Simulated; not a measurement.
# SrHfN2: what the fields show

The calculation's input:

```
crystal:
  lattice:
    - [1.6705994468, 0.9645210403, 5.9037523891]
    - [-1.6705994468, 0.9645210403, 5.9037523891]
    - [0.0, -1.9290420806, 5.903752389]
  atoms:
    - { symbol: Sr, position: [0.0, 0.0, 0.0] }
    - { symbol: Hf, position: [0.5, 0.5, 0.5] }
    - { symbol: "N", position: [0.2328027269, 0.2328027269, 0.2328027269] }
    - { symbol: "N", position: [0.7671972731, 0.7671972731, 0.7671972731] }
kpoints:
  mp_grid: { grid: [4, 4, 4] }
hamiltonian:
  xc: hse06
scf:
  occupations: { method: fixed }
  n_extra_bands: 5
output:
  forces: true
  stress: true
  eigenvalues: true
  write_density: true
  write_potential: true
  elf: true
  volumetric_format: npy
```

Run with:

```sh
dft run input.yaml --threads 4 --pin off --max-ram 4608MiB --backend cpu --events-out ev --progress --plain --runs-dir out
```

Below, planes, directions and counts refer to the conventional cell (a = 3.34 Å, b = 3.34 Å, c = 17.71 Å, α = 90.00°, β = 90.00°, γ = 120.00°).

Space group R-3m; a cell that goes back to a database of computed crystals (as listed there, or changed since), not necessarily the ambient phase; started from the database structure prototype, which need not be the ambient phase.

These are results of an electronic-structure code, DFT, HSE06, plane waves, PAW, not measurements.

The density is the valence pseudo-density of a PAW calculation; it isn't the true density close to the nuclei.

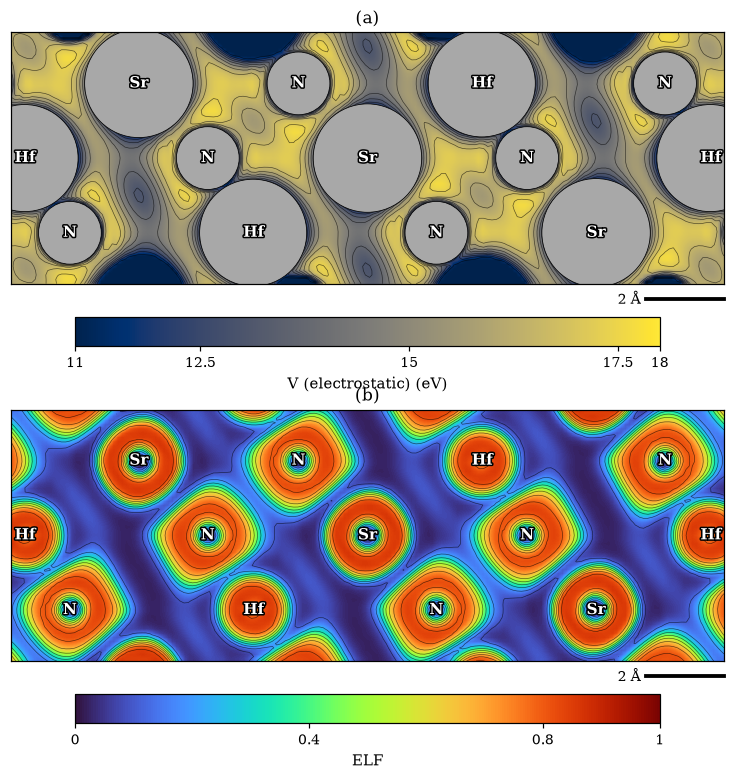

Figure 1. (a) electrostatic potential (local pseudopotential plus Hartree) felt by an electron; (b) ELF on the (110) plane of the conventional cell. Grey discs cover the atomic cores in the potential map.

Describe what can be read from this map.

Atoms in the plane: Sr, Hf and N.
Hf–N (2.26 Å): the ELF peaks at about 0.80 in the valence shell of N, 0.7 Å from its nucleus, and is about 0.20 at the midpoint: no shared electron pair shows on this line.
Sr–N (2.63 Å): the ELF is about 0.10 at the midpoint: an ionic contact with no shared pair.
The features right at Sr and Hf lie inside the PAW spheres, where the map follows smoothed inner orbitals and isn't to be read closely.
Outside the cores the potential energy rises away from the atoms and is highest about 1.3 Å from the nearest atoms; its zero is arbitrary.

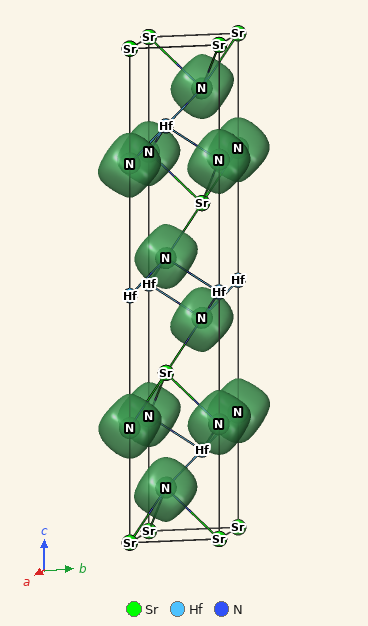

Figure 2. Isosurface of the electron localisation function at 0.6 (green), seen slightly off an axis. Core shells and regions of very low density are left out. Sticks mark near contacts.

What do the ELF domains correspond to?

The surface consists of six regions wrapped around N (the valence shell of each), counted in one cell of 12 atoms. Regions shared between cells count once.

Metal or insulator at this level of theory?

It is gapped, with a Kohn–Sham gap of 1.2 eV at the computed k-points, an upper bound to the gap of this method.

Timing: the HSE06 single point behind this (4 atoms in its input) took 27 s of wall time on 4 threads of Arm Neoverse N1, with a peak memory of 1 GiB. The host was shared with other jobs. The program was a development build.
